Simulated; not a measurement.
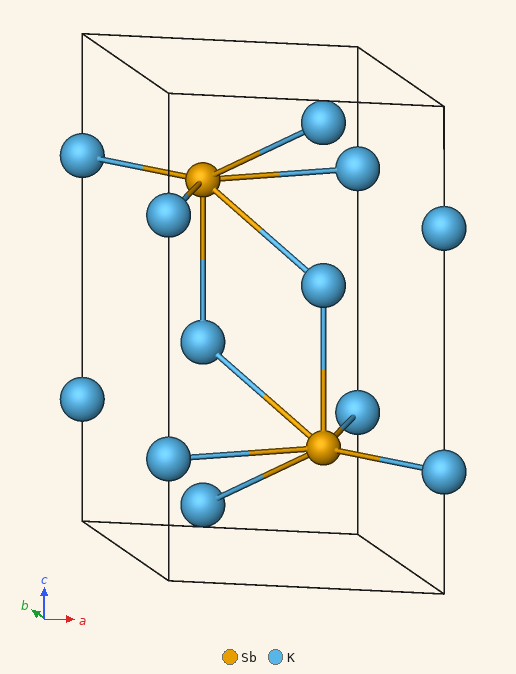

Structure drawing (ball-and-stick), viewed slightly off an axis. Thin lines show the conventional unit cell, with boundary atoms drawn in all their periodic places. Cell: a = 6.06 Å, b = 6.06 Å, c = 10.76 Å, α = 90.00°, β = 90.00°, γ = 120.00°.

The structure is a structure as deposited in the Crystallography Open Database, scaled to 101.8 % of the listed volume; no relaxation was done. The program was used for an electronic-structure calculation on it.

**In words:**

The formula is K3Sb. The atoms follow space group P6_3/mmc (No. 194); the Bravais lattice is primitive hexagonal. One cell contains 6 K, 2 Sb, 8 atoms in all. Each Sb atom is coordinated by eleven K at about 3.5 to 3.9 Å. The bonds build a three-dimensional framework.

The numbers come from DFT, PAW plane waves, PBE, using cutoff 420 eV, k-points about 0.24 Å⁻¹ apart, Gaussian smearing of 0.048 eV, no spin polarisation.

**Metal or not?**

A semiconductor at this level, with a gap of 0.44 eV on the k-mesh.

**Give the Bader charge of each element.**

K +0.67 e; Sb -2.01 e.

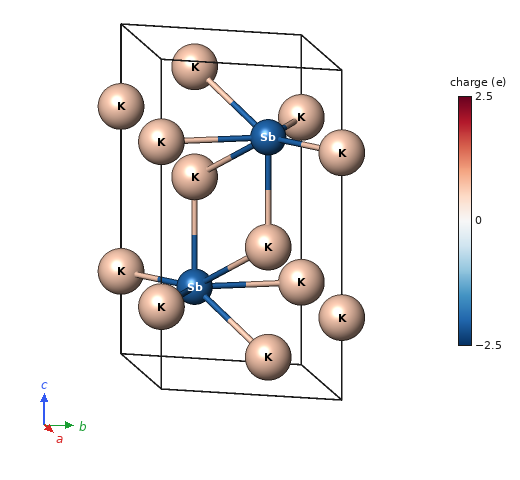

The atoms coloured by those charges. The run's cell of 8 atoms is drawn, so axes and origin can differ from the first picture.

**Is this an equilibrium geometry for the method given?**

No. The largest force is 0.04 eV/Å, on K. The pressure is 0.4 GPa, so the cell would expand.

Cost: the run behind this (8 atoms in its input) needed 76 s (wall time) on one thread (processor not recorded). The program was a development build.
